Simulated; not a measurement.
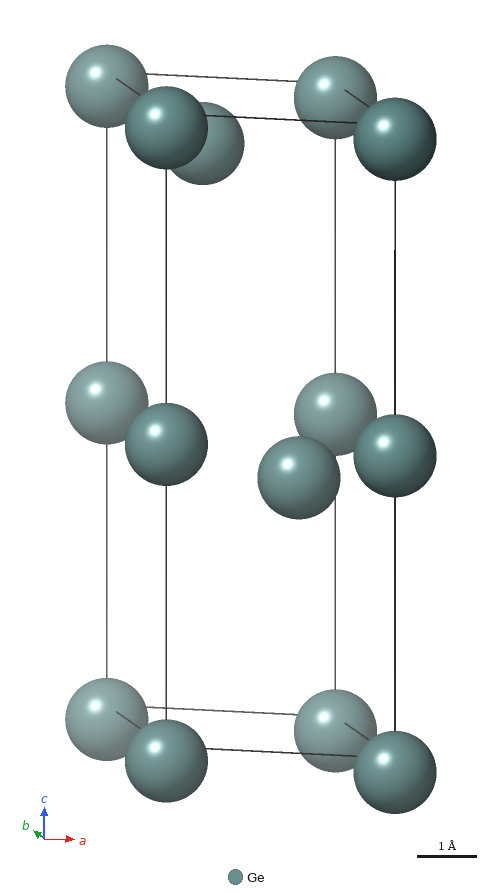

Structure drawing (spheres-only), viewed slightly off an axis. The edges of the conventional unit cell are marked.

### How many atoms count towards one cell?

4 (germanium), counting shared atoms by their share.

### Which Bravais lattice does it have?

Primitive hexagonal.

### What is the Hermann-Mauguin symbol of the space group?

P6_3mc (No. 186), with Ge on 2a and Ge on 2b.

The structure was taken from a structure listed in the Materials Project. Earlier steps of the study, as a rule a relaxation of our own, may have changed the cell and positions, so they can lie some per cent off the listed ones. It was set up as input for a calculation with the program.

Run time: the PBEsol+D3(BJ) cell relaxation behind this was stopped at its time limit after 7.7 min of wall time on one thread of AMD EPYC 7R43 (Zen 3). Shared host; development build.
